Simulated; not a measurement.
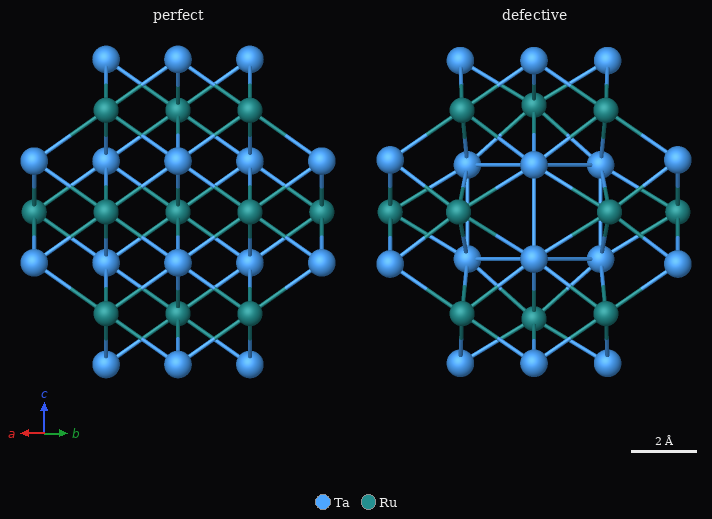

Left: perfect TaRu. Right: the same region with one point defect, after relaxing the atoms in a supercell of 32 sites. Style: ball-and-stick. Shown: the atoms within 5.4 Å of one point, in a slice 5.0 Å thick across the line of sight, along [110].

These are results of DFT PBE, scalar-relativistic, plane waves, PAW, not measurements. Settings: plane-wave cutoff 420 eV; k-point mesh 4 × 4 × 4; occupations gaussian; smearing width 0.1 eV; no spin polarisation. The cell is small and the k-mesh coarse, so the numbers are rough. The axes drawn are those of the host's conventional cell.

**What kind of defect was made?**

A ruthenium atom is taken out (a vacancy).

The charge state of the cell is 0.

**How does the lattice respond?**

Around the empty Ru site the host had 8 Ta at 2.75 Å, 6 Ru at 3.17 Å; after relaxation the nearest atoms are 8 Ta at 2.54 Å. Of the host's atoms, a tantalum atom moves furthest from its site, by 0.20 Å. Relaxing the atoms from the host's sites lowers the energy by 0.97 eV. At a tolerance of 0.02 Å the relaxed supercell has space group Fm-3m.

Wall time of the runs, where recorded: PBE single point (32 atoms), 12 s; PBE relaxation (31 atoms), 77 s. They ran on 4 threads of Intel Xeon 6975P-C (Granite Rapids). Each time covers all that its run computed. The machines were shared, so the times are rough. The program was a development build.
